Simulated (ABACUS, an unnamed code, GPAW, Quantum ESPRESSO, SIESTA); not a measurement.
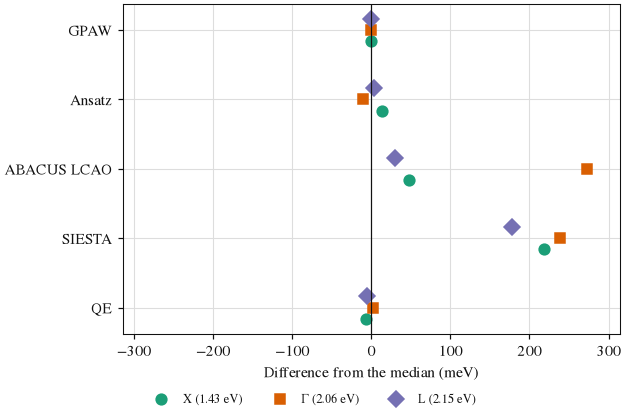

Lowest conduction level at each named k point, counted from the valence-band top at Γ, for zincblende AlAs, space group F-43m (No. 216), 2 atoms in the primitive cell; cubic a = 5.661 Å. Five programs ran PBE (no spin polarisation, no spin-orbit coupling) on the same cell and 8×8×8 k mesh. The plot shows each result less the median of the plane-wave runs, which the legend gives.

### How well do the programs agree?

The plane-wave programs (unnamed code, Quantum ESPRESSO and GPAW) agree within 21 meV at these points; their potentials differ as well, also in the shells treated as valence. ABACUS LCAO departs by up to +273 meV (at Γ) and SIESTA departs by up to +239 meV (at Γ).

```
         program         kind  valence electrons  X (eV)  Γ (eV)  L (eV)
Quantum ESPRESSO  plane waves                  8   1.425   2.066   2.141
          SIESTA  local basis                 18   1.651   2.303   2.324
     ABACUS LCAO  local basis                 18   1.480   2.337   2.176
         unnamed  plane waves                 18   1.445   2.054   2.149
            GPAW  plane waves                  8   1.432   2.064   2.146
```

Settings. SSSP 1.3 efficiency PBE, 748 eV cutoff, Fermi-Dirac smearing of 0.05 eV (Quantum ESPRESSO 7.5). PseudoDojo 0.4 standard (PBE files), DZP (energy shift 0.002 Ry) basis, Fermi-Dirac smearing of 0.05 eV (SIESTA). PseudoDojo NC SR 0.4.1 PBE standard, DZP LCAO (the cutoffs set its grid) basis, Fermi-Dirac smearing of 0.05 eV (ABACUS). Unnamed-code PAW, 420 eV cutoff, Fermi-Dirac smearing of 0.05 eV (unnamed code). GPAW PAW data sets (gpaw-data 1.2.1), 600 eV cutoff, Fermi-Dirac smearing of 0.05 eV (GPAW).

Spin-orbit coupling is left out, which matters for As. LDA, GGA and most meta-GGA functionals understate gaps. ABACUS LCAO and SIESTA: the basis of atomic orbitals isn't converged, which shifts gaps and empty levels. ABACUS LCAO: the atomic orbitals were generated for these runs and aren't a published set.

Wall-clock times with 2 atoms in the input: PBE single point in the unnamed code, 2 s on one thread. The times give a sense of scale. The hosts were shared with other jobs. The unnamed code was a development build.
